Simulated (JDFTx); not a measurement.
## SrB₆: geometry relaxation (part 1 of 3)

System: SrB₆ (7 atoms in the cell).
Method: Kohn-Sham DFT of a periodic cell, PBEsol, PseudoDojo-SR-PBEsol-0.4.1-standard, no spin polarisation (JDFTx 1.7.0 (patched build)).

The structure derives from an entry of the Crystallography Open Database.

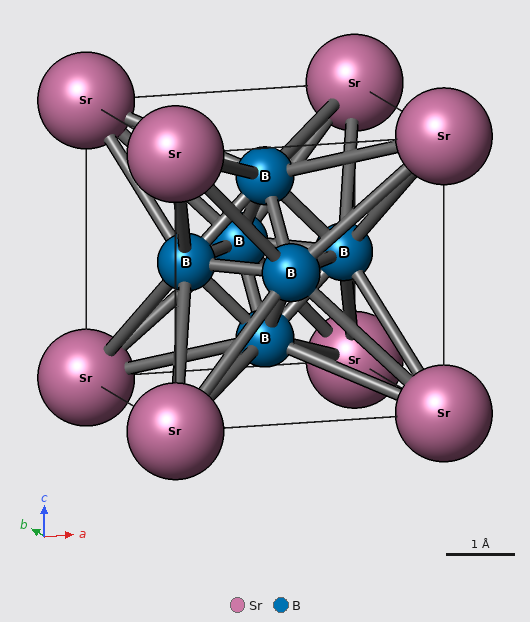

*The starting structure (ball-and-stick view of the cell of the calculation, seen slightly off an axis). An atom can appear more than once, as a periodic image.*

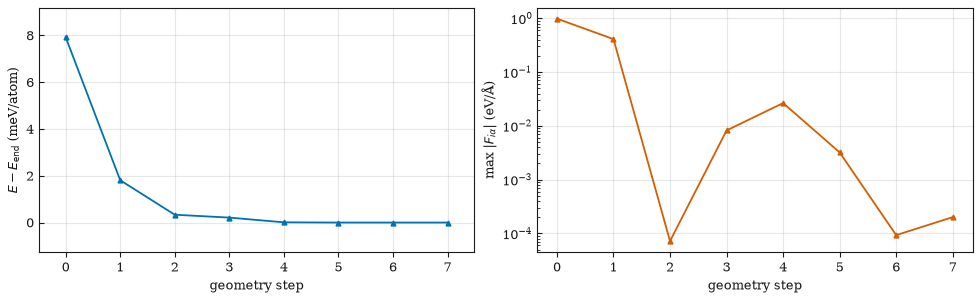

*Progress of the relaxation, step by step (steps are counted from 0).*

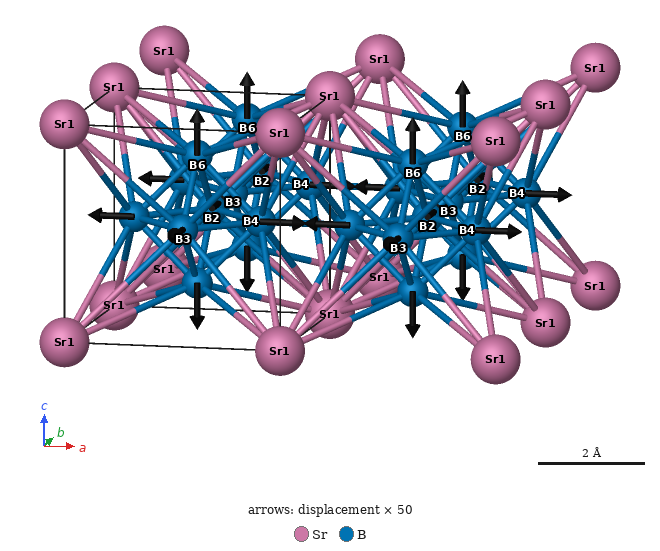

*The starting structure with the displacements (without the part carried along by the change of the cell) as black arrows, magnified 50 times (ball-and-stick view of the cell of the calculation, repeated 2 × 2 × 1, seen slightly off an axis).*

The largest moves relative to the cell, 0.018 Å, are those of B2, B3, B4, B5, B6 and B7. Sr stays in place. The volume changes by −1.1 %, with a = b = c 4.190 → 4.175 Å (−0.4 %). Among the contacts that change: B2–B3 1.735 → 1.692 Å, B2–B4 1.736 → 1.755 Å, Sr1–B2 3.087 → 3.071 Å. The space group stays Pm-3m (No. 221). After 7 geometry steps the energy has fallen by 7.9 meV per atom. The largest force component goes from 0.99 to 0.0002 eV/Å. (Atoms are counted from 1 in the order of the input.)

The input that produced these results follows, with the program's output.

### Input
```
lattice Cubic 7.9179524622
coords-type Lattice
ion Sr     0.0000000000     0.0000000000     0.0000000000 1
ion B      0.5000000000     0.7930000000     0.5000000000 1
ion B      0.5000000000     0.2070000000     0.5000000000 1
ion B      0.7930000000     0.5000000000     0.5000000000 1
ion B      0.2070000000     0.5000000000     0.5000000000 1
ion B      0.5000000000     0.5000000000     0.7930000000 1
ion B      0.5000000000     0.5000000000     0.2070000000 1

ion-species pseudo/Sr.upf
ion-species pseudo/B.upf
elec-cutoff 38 304
elec-ex-corr gga-PBEsol
kpoint-folding 6 6 6
elec-smearing Fermi 0.0018374661
elec-n-bands 21
electronic-SCF nIterations 100 energyDiffThreshold 1e-09
electronic-minimize nIterations 30 energyDiffThreshold 1e-7
forces-output-coords Cartesian
lattice-minimize nIterations 40 energyDiffThreshold 1e-6

dump-name run.$VAR
dump End Ecomponents EigStats BandEigs Kpoints Forces Stress
```

Run as:
```bash
jdftx -c 1 -i SrB6.in -o SrB6.out
```

### Output
```
*************** JDFTx 1.7.0 (patched build) ***************

Input parsed successfully to the following command list (including defaults):
[... the input with its defaults ...]

---------- Setting up symmetries ----------

Found 48 point-group symmetries of the bravais lattice
Found 48 space-group symmetries with basis
Applied RMS atom displacement 0 bohrs to make symmetries exact.

---------- Initializing the Grid ----------
R =
[      7.91795            0            0  ]
[            0      7.91795            0  ]
[            0            0      7.91795  ]
unit cell volume = 496.408
G =
[   0.793537          0          0  ]
[          0   0.793537          0  ]
[          0          0   0.793537  ]
Minimum fftbox size, Smin = [  64  64  64  ]
Chosen fftbox size, S = [  64  64  64  ]

---------- Initializing tighter grid for wavefunction operations ----------
R =
[      7.91795            0            0  ]
[            0      7.91795            0  ]
[            0            0      7.91795  ]
unit cell volume = 496.408
G =
[   0.793537          0          0  ]
[          0   0.793537          0  ]
[          0          0   0.793537  ]
Minimum fftbox size, Smin = [  44  44  44  ]
Chosen fftbox size, S = [  48  48  48  ]

---------- Exchange Correlation functional ----------
Initalized PBEsol GGA exchange.
Initalized PBEsol GGA correlation.

---------- Setting up pseudopotentials ----------
Width of ionic core gaussian charges (only for fluid interactions / plotting) set to 0

Reading pseudopotential file 'pseudo/Sr.upf':
  'Sr' pseudopotential, 'PBESOL' functional
  Generated using ONCVPSP code by D. R. Hamann
  10 valence electrons, 3 orbitals, 6 projectors, 1001 radial grid points, with lMax = 2
    4S    l: 0   occupation:  2.0   eigenvalue: -1.502109
    4P    l: 1   occupation:  6.0   eigenvalue: -0.838136
    5S    l: 0   occupation:  2.0   eigenvalue: -0.129954
  Core radius for overlap checks: 1.50 bohrs.

Reading pseudopotential file 'pseudo/B.upf':
  'B' pseudopotential, 'PBESOL' functional
  Generated using ONCVPSP code by D. R. Hamann
  3 valence electrons, 2 orbitals, 4 projectors, 1001 radial grid points, with lMax = 1
    2S    l: 0   occupation:  2.0   eigenvalue: -0.344017
    2P    l: 1   occupation:  1.0   eigenvalue: -0.130657
  Core radius for overlap checks: 1.18 bohrs.

Initialized 2 species with 7 total atoms.

Folded 1 k-points by 6x6x6 to 216 k-points.

---------- Setting up k-points, bands, fillings ----------
Reduced to 20 k-points under symmetry.
Computing the number of bands and number of electrons
Calculating initial fillings.
nElectrons:  28.000000   nBands: 21   nStates: 20

----- Setting up reduced wavefunction bases (one per k-point) -----
average nbasis = 5551.218 , ideal nbasis = 5554.028

---------- Setting up ewald sum ----------
Optimum gaussian width for ewald sums = 2.283880 bohr.
Real space sum over 729 unit cells with max indices [  4  4  4  ]
Reciprocal space sum over 3375 terms with max indices [  7  7  7  ]

---------- Allocating electronic variables ----------
Initializing wave functions:  linear combination of atomic orbitals
Sr pseudo-atom occupations:   s ( 2 2 )  p ( 6 )
B pseudo-atom occupations:   s ( 2 )  p ( 1 )
	FillingsUpdate:  mu: +0.378061271  nElectrons: 28.000000
LCAOMinimize: Iter:   0  F: -47.9119525935476247  |grad|_K:  1.817e-03  alpha:  1.000e+00
	FillingsUpdate:  mu: +0.363926345  nElectrons: 28.000000
LCAOMinimize: Iter:   1  F: -47.9340218049912323  |grad|_K:  2.119e-04  alpha:  7.228e-01  linmin:  1.001e-02  cgtest: -9.863e-02
	FillingsUpdate:  mu: +0.363483244  nElectrons: 28.000000
[... 4 lines of inner loops ...]
LCAOMinimize: Iter:   4  F: -47.9343652828658051  |grad|_K:  3.435e-08  alpha:  8.421e-01  linmin:  5.359e-04  cgtest: -8.644e-03
	FillingsUpdate:  mu: +0.363697306  nElectrons: 28.000000
LCAOMinimize: Iter:   5  F: -47.9343652828765130  |grad|_K:  9.314e-10  alpha:  9.958e-01  linmin:  1.065e-01  cgtest: -4.403e-01
LCAOMinimize: Converged (|Delta F|<1.000000e-06 for 2 iters).

--------- Lattice Minimization ---------

-------- Electronic minimization -----------
Will mix electronic density at each iteration.
	FillingsUpdate:  mu: +0.363697306  nElectrons: 28.000000
	FillingsUpdate:  mu: +0.323143682  nElectrons: 28.000000
SCF: Cycle:  0   F: -48.132782506513813   dF: -1.984e-01   |Residual|: 8.871e-02   |deigs|: 5.722e-02
	FillingsUpdate:  mu: +0.322876272  nElectrons: 28.000000
SCF: Cycle:  1   F: -48.150952934625799   dF: -1.817e-02   |Residual|: 3.783e-02   |deigs|: 1.471e-02
	FillingsUpdate:  mu: +0.323019230  nElectrons: 28.000000
SCF: Cycle:  2   F: -48.153357856986858   dF: -2.405e-03   |Residual|: 1.203e-02   |deigs|: 6.596e-03
	FillingsUpdate:  mu: +0.321669885  nElectrons: 28.000000
SCF: Cycle:  3   F: -48.153777927113296   dF: -4.201e-04   |Residual|: 4.188e-03   |deigs|: 4.604e-03
	FillingsUpdate:  mu: +0.321536933  nElectrons: 28.000000
SCF: Cycle:  4   F: -48.153826177367371   dF: -4.825e-05   |Residual|: 1.523e-03   |deigs|: 2.445e-03
	FillingsUpdate:  mu: +0.321706828  nElectrons: 28.000000
SCF: Cycle:  5   F: -48.153836265326184   dF: -1.009e-05   |Residual|: 5.517e-04   |deigs|: 1.840e-03
	FillingsUpdate:  mu: +0.321661564  nElectrons: 28.000000
SCF: Cycle:  6   F: -48.153839341482019   dF: -3.076e-06   |Residual|: 2.057e-04   |deigs|: 7.035e-04
	FillingsUpdate:  mu: +0.321643613  nElectrons: 28.000000
SCF: Cycle:  7   F: -48.153840495448193   dF: -1.154e-06   |Residual|: 1.751e-04   |deigs|: 5.139e-04
	FillingsUpdate:  mu: +0.321655585  nElectrons: 28.000000
SCF: Cycle:  8   F: -48.153841171900424   dF: -6.765e-07   |Residual|: 2.642e-05   |deigs|: 4.009e-04
	FillingsUpdate:  mu: +0.321655467  nElectrons: 28.000000
SCF: Cycle:  9   F: -48.153841404453537   dF: -2.326e-07   |Residual|: 3.764e-05   |deigs|: 2.757e-04
	FillingsUpdate:  mu: +0.321656237  nElectrons: 28.000000
SCF: Cycle: 10   F: -48.153841547404888   dF: -1.430e-07   |Residual|: 7.083e-05   |deigs|: 3.765e-04
	FillingsUpdate:  mu: +0.321657861  nElectrons: 28.000000
SCF: Cycle: 11   F: -48.153841585559370   dF: -3.815e-08   |Residual|: 1.071e-04   |deigs|: 2.255e-04
	FillingsUpdate:  mu: +0.321657182  nElectrons: 28.000000
SCF: Cycle: 12   F: -48.153841621482904   dF: -3.592e-08   |Residual|: 1.143e-04   |deigs|: 7.439e-04
	FillingsUpdate:  mu: +0.321656350  nElectrons: 28.000000
SCF: Cycle: 13   F: -48.153841634578370   dF: -1.310e-08   |Residual|: 9.829e-05   |deigs|: 4.716e-04
	FillingsUpdate:  mu: +0.321656060  nElectrons: 28.000000
SCF: Cycle: 14   F: -48.153841639605972   dF: -5.028e-09   |Residual|: 9.538e-05   |deigs|: 2.139e-04
	FillingsUpdate:  mu: +0.321656165  nElectrons: 28.000000
SCF: Cycle: 15   F: -48.153841641006615   dF: -1.401e-09   |Residual|: 9.823e-05   |deigs|: 3.531e-04
	FillingsUpdate:  mu: +0.321655545  nElectrons: 28.000000
SCF: Cycle: 16   F: -48.153841645855550   dF: -4.849e-09   |Residual|: 8.653e-05   |deigs|: 2.993e-04
	FillingsUpdate:  mu: +0.321652528  nElectrons: 28.000000
SCF: Cycle: 17   F: -48.153841657914754   dF: -1.206e-08   |Residual|: 2.635e-05   |deigs|: 1.234e-04
	FillingsUpdate:  mu: +0.321654134  nElectrons: 28.000000
SCF: Cycle: 18   F: -48.153841653633805   dF: +4.281e-09   |Residual|: 5.725e-05   |deigs|: 9.627e-05
	FillingsUpdate:  mu: +0.321651965  nElectrons: 28.000000
SCF: Cycle: 19   F: -48.153841658888702   dF: -5.255e-09   |Residual|: 1.646e-05   |deigs|: 7.948e-05
	FillingsUpdate:  mu: +0.321651553  nElectrons: 28.000000
SCF: Cycle: 20   F: -48.153841659238772   dF: -3.501e-10   |Residual|: 8.203e-06   |deigs|: 6.311e-05
	FillingsUpdate:  mu: +0.321651384  nElectrons: 28.000000
SCF: Cycle: 21   F: -48.153841659329167   dF: -9.040e-11   |Residual|: 4.984e-06   |deigs|: 5.716e-05
SCF: Converged (|Delta E|<1.000000e-09 for 2 iters).

Setting wave functions to eigenvectors of Hamiltonian
# Lattice vectors:
R =
[      7.91795            0            0  ]
[            0      7.91795            0  ]
[            0            0      7.91795  ]
unit cell volume = 496.408

# Strain tensor in Cartesian coordinates:
[            0            0            0  ]
[            0            0            0  ]
[            0            0            0  ]

# Stress tensor in Cartesian coordinates [Eh/a0^3]:
[  5.79912e-06            0            0  ]
[            0  5.79912e-06            0  ]
[            0            0  5.79912e-06  ]

# Ionic positions in lattice coordinates:
ion Sr   0.000000000000000   0.000000000000000   0.000000000000000 1
ion B   0.500000000000000   0.793000000000000   0.500000000000000 1
ion B   0.500000000000000   0.207000000000000   0.500000000000000 1
ion B   0.793000000000000   0.500000000000000   0.500000000000000 1
ion B   0.207000000000000   0.500000000000000   0.500000000000000 1
ion B   0.500000000000000   0.500000000000000   0.793000000000000 1
ion B   0.500000000000000   0.500000000000000   0.207000000000000 1

# Forces in Cartesian coordinates:
force Sr   0.000000000000000  -0.000000000000000   0.000000000000000 1
force B  -0.000000000000000   0.019239707660650   0.000000000000000 1
force B   0.000000000000000  -0.019239707660650   0.000000000000000 1
force B   0.019239707660650  -0.000000000000000  -0.000000000000000 1
force B  -0.019239707660650  -0.000000000000000  -0.000000000000000 1
force B  -0.000000000000000  -0.000000000000000   0.019239707660650 1
force B  -0.000000000000000  -0.000000000000000  -0.019239707660650 1

# Energy components:
   Eewald =      -43.8178215822108186
       EH =        6.2895815973714528
     Eloc =      -25.6450798949565879
      Enl =        5.3545903052840931
      Exc =      -15.7544883925354462
 Exc_core =        3.7779971893757667
       KE =       21.6414620571742518
-------------------------------------
     Etot =      -48.1537587204972937
       TS =        0.0000829388318731
-------------------------------------
        F =      -48.1538416593291672

LatticeMinimize: Iter:   0  F: -48.153841659329167  |grad|_K:  4.713e-02

#--- Lowdin population analysis ---
# oxidation-state Sr +1.881
# oxidation-state B -0.283 -0.283 -0.283 -0.283 -0.283 -0.283
```

Timing: the PBEsol cell relaxation behind this (7 atoms in its input) took 10 min on one thread of Intel Xeon Platinum 8259CL (Skylake/Cascade Lake). The host was shared, so the time is rough.
